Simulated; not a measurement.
A series of calculations on Sn

## 1. Relaxation

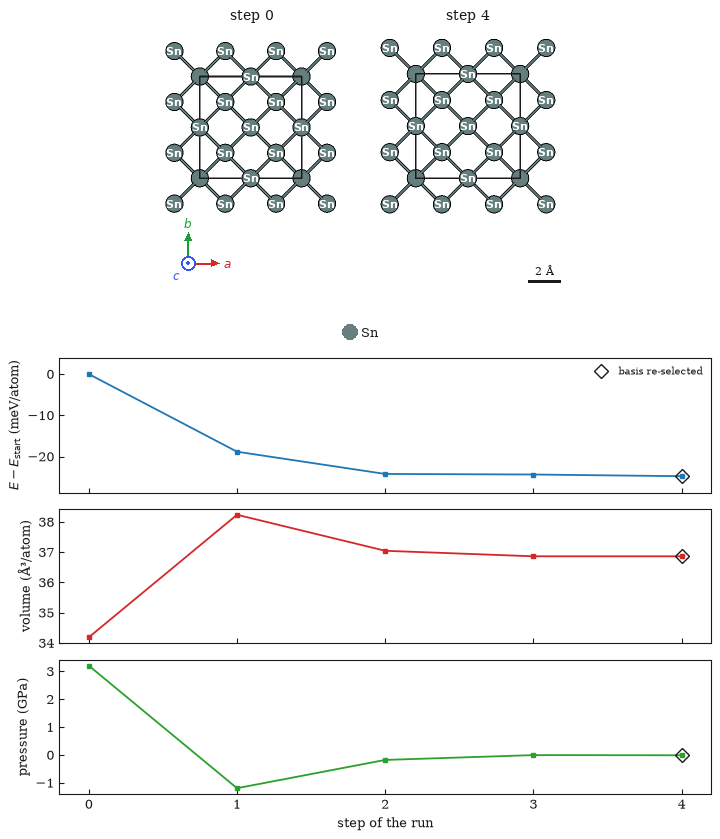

First and last geometry of a relaxation of solid Sn (set up in Fd-3m), with the history of the run. A ball-and-stick model of the conventional cell (4 times the calculation's cell), seen along the c axis. Lengths and directions refer to the drawn axes.

The calculation used DFT PBE, scalar-relativistic, plane waves, PAW. (plane-wave cutoff 420 eV; k-point mesh 12 × 12 × 12; occupations gaussian; smearing width 0.1 eV; no spin polarisation; cell and atoms relaxed; force threshold 0.005 eV/Å; at most 80 steps)

### Read the history and describe the run.

It converged. The atoms keep their places relative to the cell (all moves are under 0.005 Å). The drawn cell changes as follows: a = b = c 6.491 → 6.656 Å (+2.5 %); the volume changes by +7.8 %. Some distances before and after: Sn–Sn 2.811 → 2.882 Å. The space group stays Fd-3m (No. 227). Over 3 accepted moves (4 points after the start) the energy falls by 24.8 meV per atom. All forces vanish by symmetry, so only the cell relaxes. The pressure goes from 3.21 to −0.01 GPa. The SCF was repeated once at an unchanged geometry on a basis and grid sized afresh for the cell, which shifted the energy by 0.4 meV per atom at most.

## 2. Relaxation

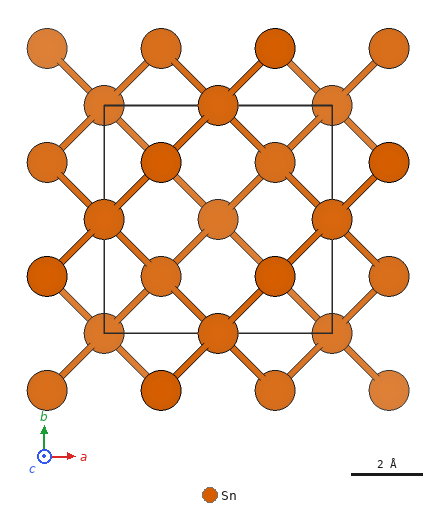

Solid Sn (set up in Fd-3m), before the relaxation. The picture is a ball-and-stick view of the conventional cell (4 times the calculation's cell), seen along the c axis. Lengths and directions refer to the drawn axes.

The calculation used DFT PBEsol, scalar-relativistic, plane waves, PAW.

Input file:
```yaml
crystal:
  lattice:
    - [0.0, 3.2456, 3.2456]
    - [3.2456, 0.0, 3.2456]
    - [3.2456, 3.2456, 0.0]
  atoms:
    - { symbol: Sn, position: [0.5, 0.5, 0.5] }
    - { symbol: Sn, position: [0.75, 0.75, 0.75] }
basis:
  ecutwfc: 420
kpoints:
  mp_grid: { grid: [12, 12, 12] }
hamiltonian:
  xc: pbesol
scf:
  occupations: { method: gaussian, width: 0.1 }
output:
  forces: true
  stress: true
  eigenvalues: true
  write_density: true
  write_potential: true
  elf: true
  volumetric_format: npy
relax:
  adjacent_minimum: "off"
  f_tol: 0.005
  max_steps: 80
  cell: { stress_tol: 0.05 }
```

Launched with:
```bash
dft run input.yaml --threads 2 --pin off --max-ram 5120MiB --backend cpu --events-out ev --progress --plain --runs-dir out
```

Q: What does the optimiser find from here?

A: The atoms keep their places relative to the cell (all moves are under 0.005 Å). Cell: a = b = c 6.491 → 6.542 Å (+0.8 %). Volume +2.3 %. Some distances before and after: Sn1–Sn2 2.811 → 2.833 Å. The space group stays Fd-3m (No. 227). The energy falls by 2.4 meV per atom in 2 accepted moves (3 points after the start). All forces vanish by symmetry, so only the cell relaxes. The pressure goes from 0.99 to −0.02 GPa. At 1 point the geometry stayed and the basis and grid were re-selected for the new cell (energy shift of 0.1 meV per atom at most each time).

History of the run:

| step | E − E(0), meV/atom | pressure, GPa | volume, Å³/atom | note |
| --- | --- | --- | --- | --- |
| 0 | 0.00 | 0.99 | 34.189 |  |
| 1 | -1.49 | -0.49 | 35.406 |  |
| 2 | -2.23 | -0.02 | 34.991 |  |
| 3 | -2.36 | -0.02 | 34.991 | same geometry, new basis |

## 3. Scan

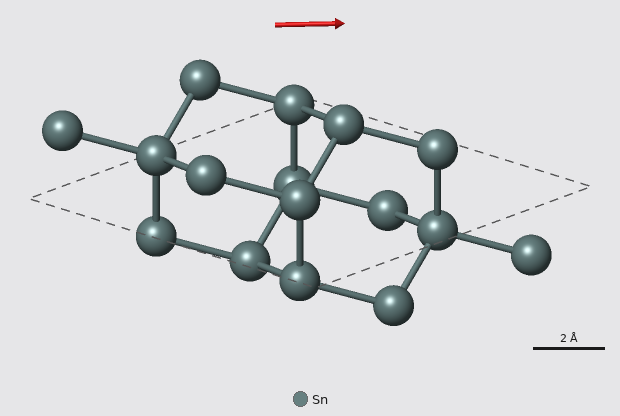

A scan of crystalline Sn (Fd-3m): the crystal above a cut along the (1 1 1) plane of the conventional cell (between a plane of Sn below and one of Sn above, 2.83 Å apart) is slid rigidly by fractions of an in-plane lattice vector 8.01 Å long (a generalised stacking fault). One cut stands in each cell, which starts 11.3 Å high; nothing is relaxed, and the dashed outline marks the cut, the arrow on top the direction of slip. The picture shows the perfect crystal around the cut (dashed). Style: ball-and-stick. Shown: the layers on both sides of the cut, obliquely from above.

Computed with DFT PBEsol, scalar-relativistic, plane waves, PAW. Set-up: plane-wave cutoff 420 eV; k-point mesh 15 × 15 × 6; occupations gaussian; smearing width 0.15 eV; no spin polarisation. Energies (free energies at the smearing named) are counted from the relaxed crystal.

```
Sn
1.0
     3.27078   -3.27078    0.00000
     3.27078    0.00000   -3.27078
     6.54156    6.54156    6.54156
Sn
6
Cartesian
  9.8123 3.2708 3.2708
  6.5416 3.2708 0.0000
  3.2708 0.0000 0.0000
  4.9062 -1.6354 -1.6354
  4.9062 4.9062 4.9062
  4.9062 1.6354 1.6354
```

Question: Give the energy at each point (the slip: 0.000, 0.167, 0.333, 0.500, 0.667, 0.833, 1.000).

Answer:
```
slip (fraction of the lattice vector)  γ (mJ/m²)
                                0.000          0
                                0.167        364
                                0.333        875
                                0.500        703
                                0.667        758
                                0.833        342
                                1.000          0
```

Points that are alike by symmetry were computed once.

The curve starts and ends at zero, since a full lattice vector restores the crystal. Its highest computed point is 875 mJ/m² at slip 0.333. The points are too sparse to place its extrema closely. Relaxation across the fault would lower the values.

## 4. Scan

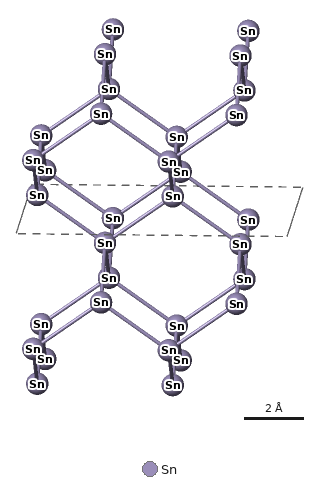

Energy scan for crystalline Sn (Fd-3m), in which the crystal is pulled apart rigidly along the normal of the (0 0 1) plane of the conventional cell, at a cut between a plane of Sn below and one of Sn above, 1.64 Å apart. One cut stands in each cell, which starts 13.1 Å high; nothing is relaxed, and the dashed outline marks the cut. The picture shows the perfect crystal around the cut (dashed). The picture is a ball-and-stick view of the layers on both sides of the cut, seen from the side, nearly along the cut plane.

All numbers below come from DFT PBEsol, scalar-relativistic, plane waves, PAW. Settings: plane-wave cutoff 420 eV; k-point mesh 13 × 13 × 5; occupations gaussian; smearing width 0.15 eV; no spin polarisation. Energies (free energies at the smearing named) are counted from the relaxed crystal.

Input file:
```yaml
crystal:
  lattice:
    - [-3.2707792874, -3.2707792874, 0.0]
    - [3.2707792874, -3.2707792874, 0.0]
    - [0.0, 0.0, 13.0831171497]
  atoms:
    - { symbol: Sn, position: [0.0, 0.0, 0.25] }
    - { symbol: Sn, position: [0.5, 0.5, 0.5] }
    - { symbol: Sn, position: [0.0, 0.0, 0.75] }
    - { symbol: Sn, position: [0.5, 0.5, 0.0] }
    - { symbol: Sn, position: [0.5, 0.0, 0.375] }
    - { symbol: Sn, position: [0.0, 0.5, 0.625] }
    - { symbol: Sn, position: [0.5, 0.0, 0.875] }
    - { symbol: Sn, position: [0.0, 0.5, 0.125] }
basis:
  ecutwfc: 420
kpoints:
  mp_grid: { grid: [13, 13, 5] }
hamiltonian:
  xc: pbesol
scf:
  occupations: { method: gaussian, width: 0.15 }
output:
  forces: true
  stress: true
  eigenvalues: true
  write_density: true
  write_potential: true
  elf: true
  volumetric_format: npy
```

Command:
```bash
dft run input.yaml --threads 2 --pin off --max-ram 5120MiB --backend cpu --events-out ev --progress --plain --runs-dir out
```

Give the energy at each point (the opening: 0.00, 0.50, 1.00, 2.00, 3.00 Å).

```csv
opening (Å),ΔE per area (J/m²)
0.00,0.000
0.50,0.335
1.00,0.921
2.00,1.704
3.00,1.963
```

At the widest opening, 3.00 Å, the energy has risen by 1.963 J/m², and it is still rising, so the work of separation is somewhat larger. The steepest rise lies between 0.50 Å and 1.00 Å, with a mean traction of about 12 GPa.

As a plot:

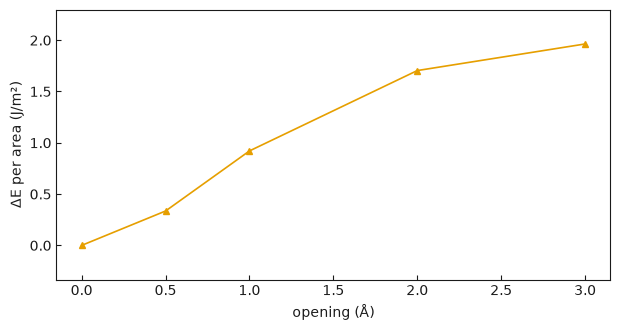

Time and hardware: 11 of the runs behind this (PBEsol single point; inputs of 6 to 8 atoms) needed 39 s to 1.7 min of wall time each (median 79 s), on 2 threads of Intel Xeon Platinum 8375C (Ice Lake). The hosts were shared with other jobs. The program was a development build.
